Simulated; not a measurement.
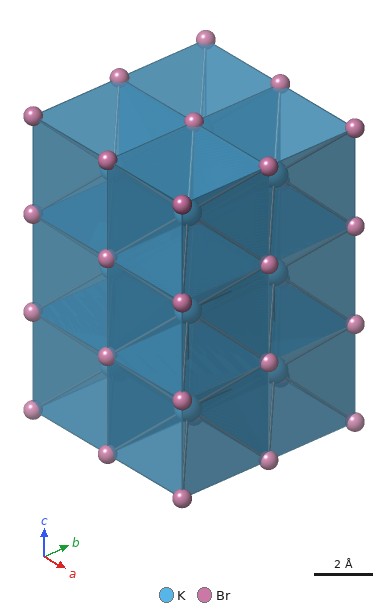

Reference structure: crystalline KBr (built on the database structure type) at its r2SCAN-relaxed geometry. A polyhedral model of the cell of the calculation, repeated 1 × 1 × 2 with one cell outlined, seen from a free direction.

Computed with DFT, HSE06, plane waves, PAW. Settings: plane-wave cutoff 420 eV; k-point mesh 4 × 4 × 4; occupations fixed; no spin polarisation.

Now this is done to it. The cell is strained by −3.7 % along b and none across it (volume −3.7 %). The atoms were relaxed with r2SCAN under that strain, and this is a single point on that geometry.

The input:
```yaml
crystal:
  lattice:
    - [3.9758690661, 0.0, 0.0]
    - [0.0, 3.8275691499, 0.0]
    - [0.0, 0.0, 3.9758690661]
  atoms:
    - { symbol: K, position: [0.0, 0.0, 0.0] }
    - { symbol: Br, position: [0.5, 0.5, 0.5] }
kpoints:
  mp_grid: { grid: [4, 4, 4] }
  band_path:
    path:
      - [0.0, 0.0, 0.0]
      - [0.0, 0.5, 0.0]
      - [0.5, 0.5, 0.0]
      - [0.5, 0.5, 0.5]
      - [0.5, 0.0, 0.5]
    npoints: 1
hamiltonian:
  xc: hse06
scf:
  occupations: { method: fixed }
  n_extra_bands: 4
output:
  forces: true
  stress: true
  eigenvalues: true
```

Launched with:
```bash
dft run input.yaml --threads 4 --pin off --max-ram 4608MiB --backend cpu --events-out ev --progress --plain --runs-dir out
```

Question: What does the calculation give for the changed structure?

Answer: The energy rises by 10.4 meV per atom. Pressure: 0.5 GPa before, 1.3 GPa after. The principal stresses (compression positive) are 2.4 GPa along b and 0.8 GPa across it. All forces vanish by symmetry. Some distances before and after: Br–K 3.443 → 3.401 Å. The space group (tolerance 0.01 Å) goes from Pm-3m (No. 221) to P4/mmm (No. 123).

The changed structure in the same view:

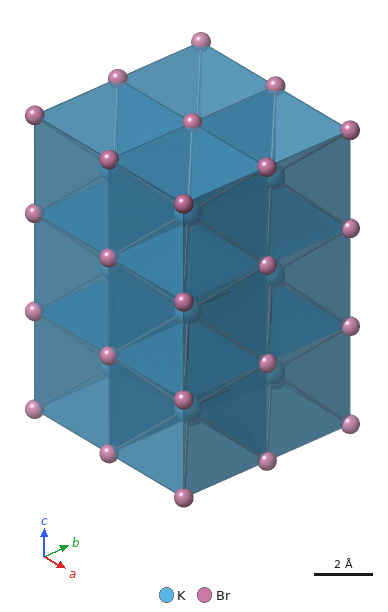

Time and hardware: of two timed runs behind this (HSE06 single point; inputs of 2 atoms), the shorter took 4.9 s of wall time and the longer 5.9 s, on 4 threads of AMD EPYC 9R45 (Zen 5). The hosts were shared with other jobs. The program was a development build.
